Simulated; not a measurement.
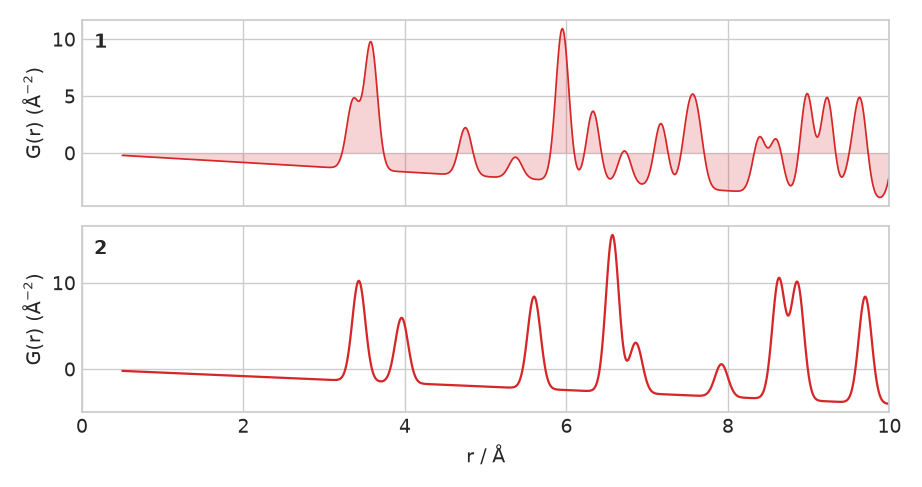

Simulated X-ray pair distribution function, G(r) = R(r)/r − 4πρ₀r, summed over the atomic distances of the structure with each pair weighted by the product of the atomic numbers (X-ray weights at Q = 0); every distance is a Gaussian of σ = 0.08 Å. There is no Q-range truncation.

Candidate polymorphs:

A. 
```
CELL_PARAMETERS angstrom
3.96039 0.00000 0.00000
0.00000 3.96039 0.00000
0.00000 0.00000 3.96039
ATOMIC_POSITIONS crystal
Bi 0.00000 0.00000 0.00000
Bi 0.50000 0.50000 0.50000
```

B. 
```
Bi
1.0
     3.36069    0.00000    0.00000
     0.00000    3.36069    0.00000
     0.00000    0.00000    5.36551
Bi
2
Cartesian
  0.0000 0.0000 0.0000
  1.6803 1.6803 2.6828
```

Origins: A, the geometry relaxed with the program, DFT r2SCAN, scalar-relativistic, plane waves, PAW; B, the end point of a relaxation with the program, DFT PBEsol, scalar-relativistic, plane waves, PAW; the starting structure was generated, so it need not be a known form of this composition.

> Match each curve to its structure.

curve 1 is B (Bi, first clear peaks at 3.37 Å (Bi–Bi) and 3.58 Å (Bi–Bi)); curve 2 is A (Bi, first clear peaks at 3.43 Å (Bi–Bi) and 3.96 Å (Bi–Bi)).

Wall-clock times: r2SCAN cell relaxation, 22 s; PBEsol cell relaxation, 54 s. They ran on one thread (processor not recorded). Each time covers all that its run computed. The program was a development build.
